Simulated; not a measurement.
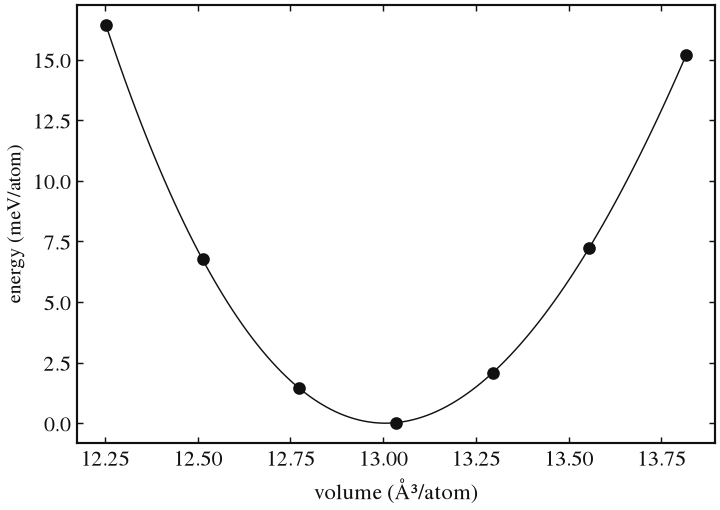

The picture above shows the energy against volume for CdF₂, space group Fm-3m (No. 225).

Structure:
```cif
data_structure
_symmetry_space_group_name_H-M 'P 1'
_symmetry_Int_Tables_number 1
_cell_length_a 3.8099
_cell_length_b 3.8099
_cell_length_c 3.8099
_cell_angle_alpha 60.000
_cell_angle_beta 60.000
_cell_angle_gamma 60.000
_cell_volume 39.10
loop_
_atom_site_label
_atom_site_type_symbol
_atom_site_fract_x
_atom_site_fract_y
_atom_site_fract_z
_atom_site_occupancy
Cd1 Cd 0.00000 0.00000 0.00000 1
F1 F 0.75000 0.75000 0.75000 1
F2 F 0.25000 0.25000 0.25000 1
```

Computed with an electronic-structure code: plane-wave DFT, no spin polarisation; energies at scaled volumes of the given cell, shape and fractions fixed, counted from the fit's minimum, third-order Birch-Murnaghan fit. Level: PBEsol.

k mesh 9×9×9; occupations Fermi–Dirac; smearing width 0.05 eV; potentials built-in PAW; wave cutoff 420 eV; density cutoff 1680 eV.

This calculation gives: equilibrium volume 13.01 Å³/atom and bulk modulus 108 GPa.

Now the level changes from PBEsol to LDA. Predict the effect.

The equilibrium volume falls from 13.01 to 12.38 Å³/atom (−4.8 %) and the bulk modulus rises from 108 to 125 GPa (+16 %).

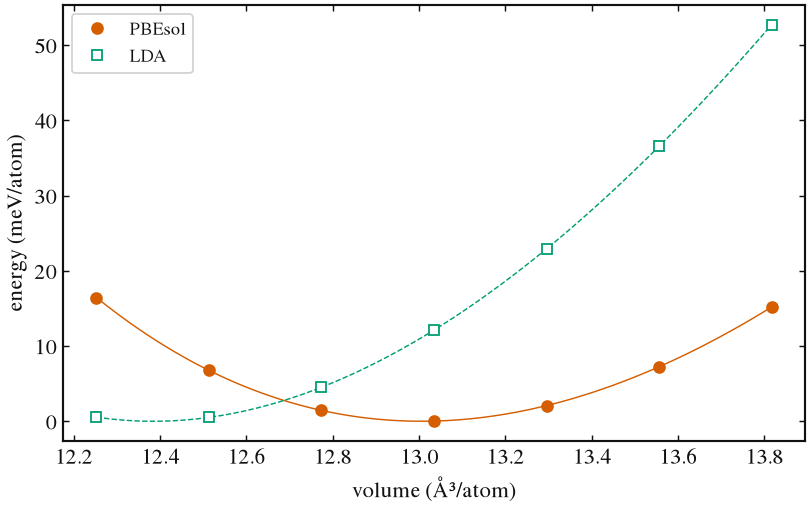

The two results together.

V0 and the bulk modulus come from third-order Birch–Murnaghan fits.

Wall time of the runs with 3 atoms in the input: PBEsol single point (7 runs), 0.38 to 0.51 s each; LDA single point (7 runs), 0.38 to 0.49 s each; PBEsol equation of state, 3 s; LDA equation of state, 3.2 s. They ran on 2 threads of AMD EPYC 9R45 (Zen 5). The times give a sense of scale, and aren't a controlled comparison. The hosts were shared, so the times are rough. The program was a development build.
